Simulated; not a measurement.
System: Cs.

Space group Pnma. This isn't the usual form at ambient conditions. The cell comes from a database of computed structures, not from a measurement.

```xyz
4
Lattice="10.3672 0.0000 0.0000 0.0000 8.2377 0.0000 0.0000 0.0000 5.4440" Properties=species:S:1:pos:R:3 pbc="T T T"
Cs    1.3673    6.1783    4.5687
Cs    6.5509    6.1783    3.5972
Cs    8.9999    2.0594    0.8752
Cs    3.8163    2.0594    1.8468
```

Theory: DFT r2SCAN, scalar-relativistic, plane waves, PAW.

Q: What makes up the frontier states of this crystal?

A: The calculation finds no gap at the Fermi level. The states at the Fermi level: Cs 6s (over 95 %) by Löwdin projection on a minimal orbital set.

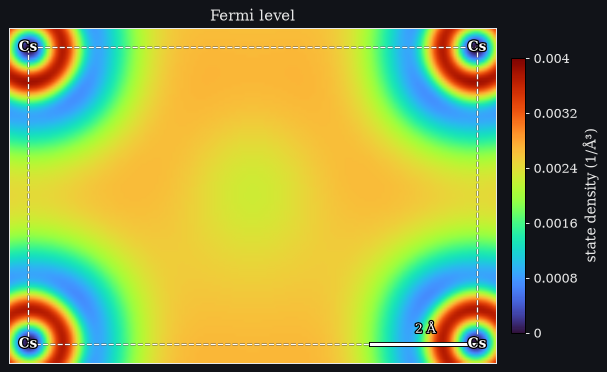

Computed densities of these states (window −0.25 to +0.25 eV about the Fermi level) on the (100) plane of the conventional cell.

The plotted fields are those of the smooth pseudo-waves, so they aren't physical inside the PAW spheres.

Run times: of two timed runs behind this (inputs of 4 atoms), the shorter needed 98 s of wall time and the longer 2.9 min, on one thread of Arm Neoverse N1. The hosts were shared, and the program was a development build.
